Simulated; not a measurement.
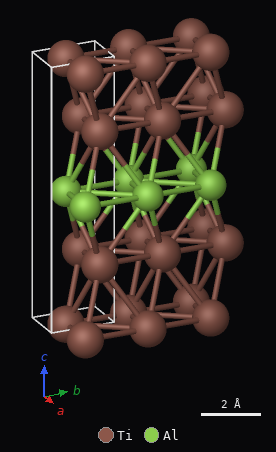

Starting structure of solid Ti3Al (set up in P-6m2). Style: ball-and-stick. Shown: the cell of the calculation, repeated 2 × 3 × 1 with one cell outlined, slightly off an axis.

The run lets cell and atoms move.

Method: Kohn-Sham DFT of a periodic cell, PBEsol with D3(BJ), built-in PAW.

Input file:
```yaml
crystal:
  lattice:
    - [2.9275422229, 0.0, 0.0]
    - [-1.4637711114, 2.5353259357, 0.0]
    - [0.0, 0.0, 9.226362]
  atoms:
    - { symbol: Ti, position: [0.3333333333, 0.6666666667, 0.249406] }
    - { symbol: Ti, position: [0.3333333333, 0.6666666667, 0.750594] }
    - { symbol: Ti, position: [0.6666666667, 0.3333333333, 0.0] }
    - { symbol: Al, position: [0.6666666667, 0.3333333333, 0.5] }
hamiltonian:
  xc: pbesol
  pseudopotentials: { kind: paw }
  dispersion: d3bj
kpoints:
  mp_grid: { grid: [10, 10, 3] }
scf:
  occupations: { method: fermi_dirac, width: 0.05 }
output:
  forces: true
  stress: true
  eigenvalues: true
relax:
  f_tol: 0.01
  max_steps: 40
  cell: { stress_tol: 0.05 }
```

Run as
```bash
dft run input.yaml --threads 2 --pin off --max-ram 5632MiB --backend cpu --events-out ev --progress --plain --runs-dir out
```

**Where does the relaxation end?**

Over 3 accepted moves (4 points after the start) the energy falls by 0.141 eV per cell of the calculation. The largest force component goes from 0.081 to 0.0073 eV/Å. Pressure: −8.39 GPa at the start and 0.02 GPa at the end. At 1 point the geometry stayed and the basis and grid were re-selected for the new cell (energy shift of 0.6 meV per cell of the calculation at most each time). No atom moves by more than 0.005 Å relative to the cell. Cell: a = b 2.928 → 2.848 Å (−2.7 %), c 9.226 → 9.029 Å (−2.1 %). Volume −7.4 %. Some distances before and after: Al–Al 2.928 → 2.848 Å, Ti–Ti 2.928 → 2.848 Å, Ti–Ti 2.855 → 2.786 Å, Al–Ti 2.864 → 2.799 Å. The space group stays P-6m2 (No. 187).

The end point in the same view:

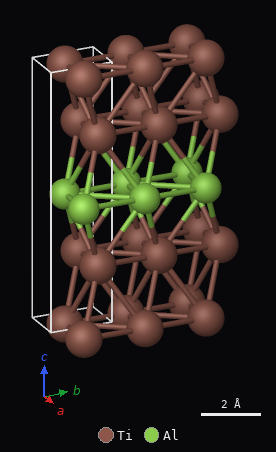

Timing: the PBEsol+D3(BJ) cell relaxation behind this (4 atoms in its input) needed 12 s (wall time) on 2 threads of Arm Neoverse V2, with a peak memory of 0.33 GiB. The host was shared, and the program was a development build.
